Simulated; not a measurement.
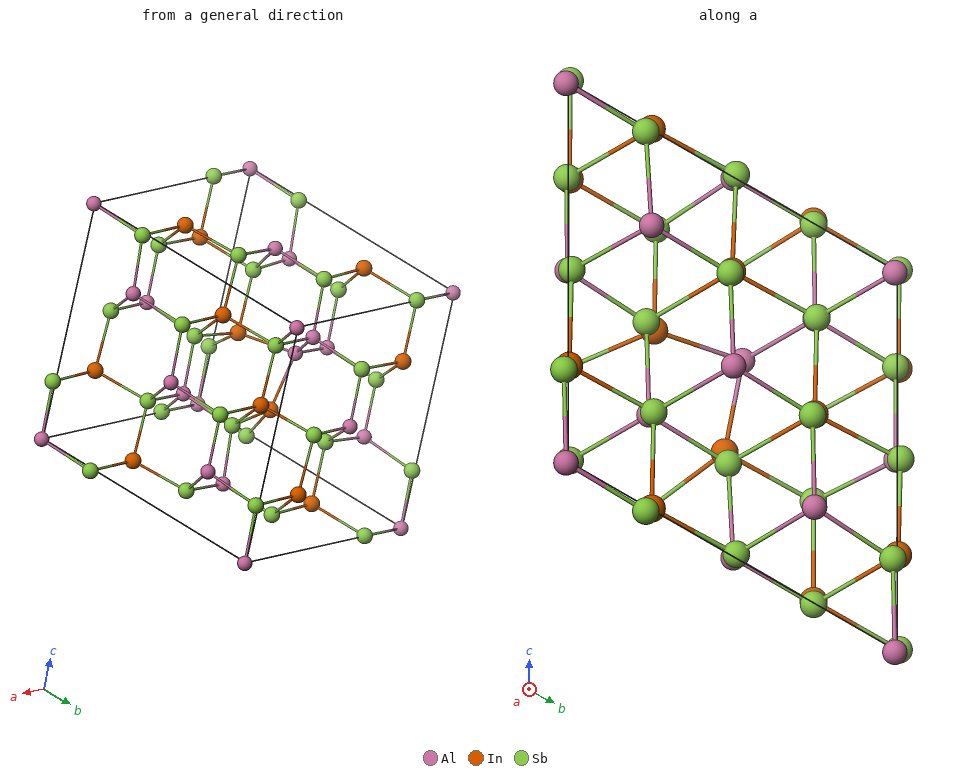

Structure drawing (ball-and-stick), viewed from a general direction and along the a axis. Lines trace the edges of the simulation cell.

Lattice parameters: a = 11.12 Å, b = 11.12 Å, c = 11.12 Å, α = 109.37°, β = 109.52°, γ = 109.52°.

Bonds shown: Al–Al up to 3.10 Å, Al–In up to 3.10 Å, Al–Sb up to 3.38 Å, In–Sb up to 3.59 Å (cut-off distances).

The composition is Al$_{9}$In$_{8}$Sb$_{15}$.

State the lattice type.

Answer. Face-centred orthorhombic.

Give the coordination environment of Sb.

Answer. Each Sb has two Al and two In in a distorted tetrahedral arrangement (about 2.7 Å to Al, 2.8 to 3.0 Å to In).

What is the topology of the bonding, in broad terms?

Answer. The bonds build a three-dimensional framework.

The structure was taken from a structure listed in the Materials Project, repeated into a supercell with a point defect put in. The atoms were relaxed in a fixed cell with DFT PBE, scalar-relativistic, plane waves, PAW.

Cost: a run of the PBE relaxation behind this (32 atoms in its input) needed 6 min of wall time on 4 threads of Intel Xeon Platinum 8488C (Sapphire Rapids), with a peak memory of 3.3 GiB. The host was shared with other jobs. The program was a development build.
